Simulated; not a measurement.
**AlNi: 6 runs along one coordinate**

System: AlNi (R-3m, 2 atoms in the cell).
Method: DFT, PBE, all-electron PAW with datasets made for the crystal, scalar-relativistic, spin-polarised.

The 6 runs differ only in the geometry, by a strain of the cell at fixed fractional positions. Against run 4, the strain is εxx = −0.01 η, εxy = η, εxz = η, εyy = −0.01 η, εyz = η and εzz = −0.01 η. The structure derives from an entry of the Crystallography Open Database.

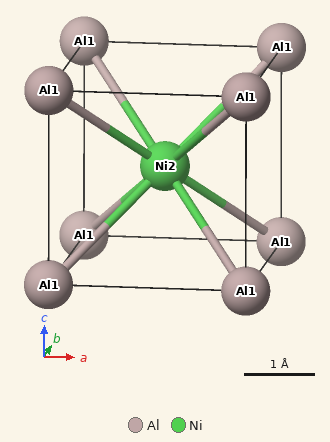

Figure 1. The structure of run 4 (ball-and-stick view of the cell of the calculation, seen slightly off an axis; atoms are numbered from 1 in the order of the input).

**Input of run 4**
```yaml
crystal:
  lattice:
    - [2.881, 0.014405, 0.014405]
    - [0.014405, 2.881, 0.014405]
    - [0.014405, 0.014405, 2.881]
  atoms:
    - { symbol: Al, position: [0.0, 0.0, 0.0] }
    - { symbol: Ni, position: [0.5, 0.5, 0.5], spin: 1.5 }
magnetization:
  spin_polarized: true
kpoints:
  mp_grid: { grid: [13, 13, 13] }
scf:
  occupations: { method: fermi_dirac, width: 0.05 }
hamiltonian:
  xc: pbe
  pseudopotentials: { kind: all_electron, datasets: crystal }
output:
  forces: true
  stress: true
  eigenvalues: true
  efg: { contact_densities: true }
```

Command:
```bash
dft run input.yaml --threads 1 --pin off --max-ram 3072MiB --backend cpu --events-out ev --progress --plain --runs-dir out
```

Run 2 differs from it as follows:
```diff
-    - [2.881, 0.014405, 0.014405]
-    - [0.014405, 2.881, 0.014405]
-    - [0.014405, 0.014405, 2.881]
+    - [2.881, -0.02881, -0.02881]
+    - [-0.02881, 2.881, -0.02881]
+    - [-0.02881, -0.02881, 2.881]
```

**Results, with one run withheld**

| run | strain parameter η (%) | free energy per atom, from the lowest run given (meV) | pressure (GPa) |
| --- | --- | --- | --- |
| 1 | −1.9901 | 12.26 | 2.49 |
| 2 | −1.4926 | ? | ? |
| 3 | −0.9951 | 0.06 | 1.98 |
| 4 | 0.0000 | 0.00 | 1.97 |
| 5 | 0.4975 | 4.11 | 2.14 |
| 6 | 0.9951 | 10.69 | 2.41 |

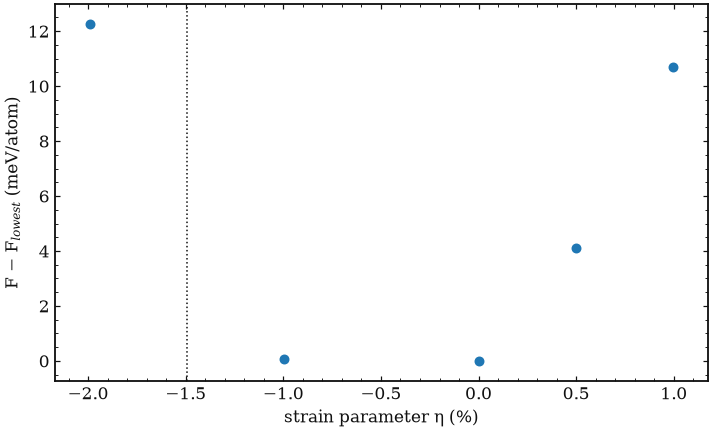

Figure 2. Free energy per atom of the runs given; the dotted line marks run 2.

Estimate the energy of run 2 from the others.

A cubic polynomial in the coordinate, fitted to the 5 runs given, misses them by at most 0.01 meV per atom. With x = η + 0.2985, it reads F = −1.1676 + 2.2848 x + 5.6344 x² − 0.24178 x³ (meV per atom). At run 2 it gives 4.55 meV per atom, and the run itself gives 4.56. The fit has its minimum at η = −0.4987 %.

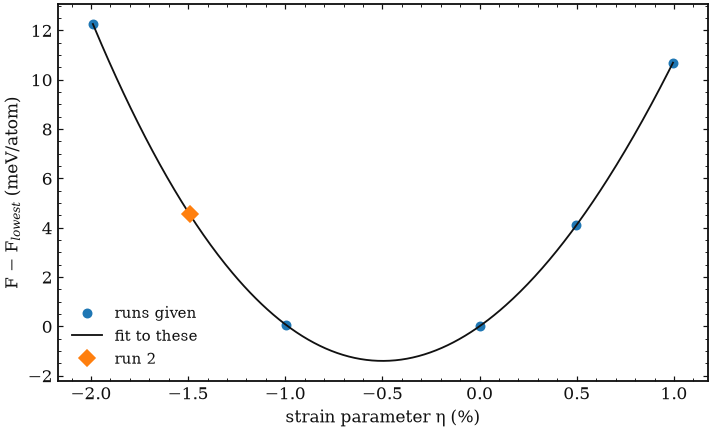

Figure 3. The fit and the withheld run.

**Output, shortened to warnings, some set-up lines, iterations and results (run 2)**
```
WARN: the starting moments were not kept: the SCF closed with an absolute magnetisation of 2.4e-8 μB, where they sum to 1.5 μB in size (1 site). That is at most 0.1 of that sum. Measured as dr2_m measures the in/out step, that magnetisation stands 8.2e-17 eV from none, at or under the dr2_threshold of 6.2e-8 eV: it is no larger than a step whose dr2_m would equal this threshold. The system may …
Basis set: ecut = 280 eV, 251 PW (Γ), exchange–correlation on 32×32×32 points (8 copies of the dense FFT grid, shifted against one another)
Symmetry: 12 space group operations
k-points: 231 of 2197
Initial density: read from a saved state, or passed on in memory by an earlier SCF of this step, an earlier step, the calling program or the single point that the run made first
[...]
SCF iter   1: F=—  HF=-47991.709461 eV  |F-HF|=—  |Δ(HF+E_count)|=         —  Δρ=5.28e-3 (↑5.28e-3 ↓5.28e-3)  dr2=6.89e-3  dr2_m=8.98e-12  M=0.000 μB ∫|m|=0.000 μB  β_m=0.30  …
SCF iter   2: F=—  HF=-47991.701643 eV  |F-HF|=—  |Δ(HF+E_count)|=   7.82e-3  Δρ=1.39e-2 (↑1.39e-2 ↓1.39e-2)  dr2=1.51e-1  dr2_m=5.20e-12  M=0.000 μB ∫|m|=0.000 μB  β_m=0.30  …
SCF iter   3: F=—  HF=-47991.686876 eV  |F-HF|=—  |Δ(HF+E_count)|=   1.48e-2  Δρ=3.06e-3 (↑3.06e-3 ↓3.06e-3)  dr2=4.86e-3  dr2_m=3.95e-12  M=0.000 μB ∫|m|=0.000 μB  β_m=0.30  …
SCF iter   4: F=—  HF=-47991.682464 eV  |F-HF|=—  |Δ(HF+E_count)|=   4.41e-3  Δρ=1.56e-3 (↑1.56e-3 ↓1.56e-3)  dr2=1.66e-3  dr2_m=1.41e-12  M=0.000 μB ∫|m|=0.000 μB  β_m=0.53  …
SCF iter   5: F=—  HF=-47991.683983 eV  |F-HF|=—  |Δ(HF+E_count)|=   1.52e-3  Δρ=3.05e-4 (↑3.05e-4 ↓3.05e-4)  dr2=7.12e-5  dr2_m=1.55e-13  M=0.000 μB ∫|m|=0.000 μB  β_m=0.53  …
SCF iter   6: F=—  HF=-47991.684032 eV  |F-HF|=—  |Δ(HF+E_count)|=   4.90e-5  Δρ=3.21e-4 (↑3.21e-4 ↓3.21e-4)  dr2=9.53e-5  dr2_m=4.11e-14  M=0.000 μB ∫|m|=0.000 μB  β_m=0.77  …
SCF iter   7: F=—  HF=-47991.684018 eV  |F-HF|=—  |Δ(HF+E_count)|=   1.43e-5  Δρ=4.02e-5 (↑4.02e-5 ↓4.02e-5)  dr2=1.39e-6  dr2_m=3.29e-15  M=0.000 μB ∫|m|=0.000 μB  β_m=0.80  …
SCF iter   8: F=-47991.684018 eV  HF=-47991.684018 eV  |F-HF|=1.67e-10  |Δ(HF+E_count)|=   2.74e-8  Δρ=1.87e-6 (↑1.87e-6 ↓1.87e-6)  dr2=9.79e-10  dr2_m=2.90e-16  M=0.000 μB …
SCF 1 converged in 8 iterations: F = -47991.684020 eV  dr2 = 9.79e-10
  Residual-converged pass: ⟨swp⟩=3.9  Hψ=23601  notcnv=0  max |occ|·‖R‖ = 5.3e-6 eV (tolerance 5.3e-6 eV)  dr2=8.78e-10  dr2_m=2.94e-16  dr2_onsite=5.52e-8  max |Δocc| = 5.1e-10
SCF converged after 8 iterations
Magnetization: 0.0000 μB (14.5000 up, 14.5000 down)
Absolute magnetization: 0.0000 μB (∫|ρ↑−ρ↓|)
Spin contamination: 0.0110 ħ² per cell (⟨S²⟩ above its minimum at these occupations)
Per-site moments (μB) at R_I (Å): [(-4.2836239412901825e-9, 1.0086115068714747), (6.875252147010378e-9, 1.0086115068714747)]
Free energy (F): -47991.684020 eV
Harris-Foulkes:  -47991.684020 eV  (|F-HF|=1.67e-10)
Internal energy: -47991.678985 eV  (E = F + TS)
E sigma→0 (E₀):  -47991.681502 eV
Entropy (-TS):   -0.005035 eV (-2.518 meV/atom)
Past the cutoff: the bands carry plane waves up to 1.75 times it, of which those up to 1.5 times it add -0.000356 eV an atom, each by itself; the spheres take 0.000288 eV an atom off the energy for waves past 1.75 times it
By the cutoff:   a pressure is off by up to 0.009 GPa (1.2 times the spheres' own share and the shells' term, over an atom's volume, and 0.004 GPa: a bound that held against runs at twice the plane waves)
Past the cutoffs: a stress includes 0.0001 GPa for waves and charges beyond them, in addition to the slope of what the spheres take
In the spheres:  the bands' charges fall short by 5.6e-6 e at most (sound up to 1e-3)
Fermi energy:    15.332977 eV
--- Per-component energies (eV) ---
  E_band       = -777.224362
  E_kinetic    = 137.368841
  E_local      = -2522.736016  (includes V_loc(G=0)·N_el)
  E_nonlocal   = -2108.099290
  E_hartree    = 1329.966498
  E_xc         = -60.762223
  E_vxc        = -79.260621  (∫ρ·V_xc dr)
  E_paw        = -50271.226075  (= ΣΔE_a)
  E_vpaw       = -8317.142409  (= ΣTr[D̂ρ^β])
  E_ewald      = -3948.902233
  E_smearing   = -0.005035  (= −TS)
  E_closure    = 9452.711514  (closes the sum)
  Σ components = -47991.684020   (vs F -47991.684020, Δ=0.00e0)
  The terms above E_closure are by the made datasets' own strengths, without shells solved beside the bands.
--- Forces (eV/Å), atoms counted from 1 ---
  atom   1  Al     0.00000000    -0.00000000     0.00000000
  atom   2  Ni     0.00000000     0.00000000     0.00000000
  max |Σ_I F_I| component: 8.39e-29 eV/Å
--- Stress (GPa, compression-positive) ---
        2.168051       2.664973       2.664973
        2.664973       2.168051       2.664973
        2.664973       2.664973       2.168051
  P = ⅓ Tr σ = 2.1681 GPa (21.681 kbar)
--- PAW observables at the nuclei: V_zz in 10²¹ V/m², potentials from the cell's mean, atoms counted from 1 ---
  atom   1  Al V_zz =    -0.500845   η = 0.0000   by run symmetry: allowed
[...]
```

The program warns: starting moments were lost or changed.

Run times: 6 timed runs behind this (inputs of 2 atoms) took 36 to 42 s of wall time each (median 39 s), on one thread of Intel Xeon 6975P-C (Granite Rapids). The hosts were shared, so the times are rough. The program was a development build.
